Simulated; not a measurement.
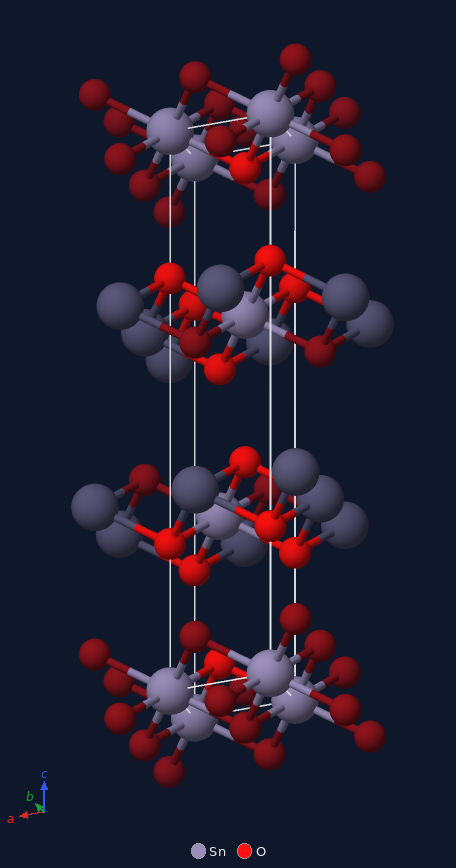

The crystal in a ball-and-stick representation, seen from a general direction. The wireframe shows the conventional unit cell. Bonds that leave the box are completed with the atoms at their other ends, in fainter colours.

SnO2, space group R-3m (No. 166), a = 3.23 Å, b = 3.23 Å, c = 13.97 Å, α = 90.00°, β = 90.00°, γ = 120.00°.

All computed values are from DFT PBEsol, scalar-relativistic, plane waves, PAW. Settings: a 420 eV plane-wave basis, k-points about 0.19 Å⁻¹ apart, Gaussian smearing of 0.05 eV, no spin polarisation.

**What is the electronic character?**

A semiconductor at this level, with a gap of 1.85 eV on the k-mesh (the true edges may lie between mesh points, so the gap can be somewhat smaller).

**What is the computed pressure?**

The computed pressure is -2.7 GPa (stretched: it would shrink). The stress isn't hydrostatic: its largest component is 3.6 GPa in size.

Starting structure: a structure listed in the Materials Project. The cell was then strained or its atoms displaced on purpose. It went into a calculation with the program.

Run time: the PBEsol single point behind this (3 atoms in its input) needed 12 s (wall time) on one thread (processor not recorded). Command: `dft run input.yaml --threads 1 --pin off --max-ram 1228MiB --backend cpu --events-out ev --progress --plain --runs-dir out`. The program was a development build.
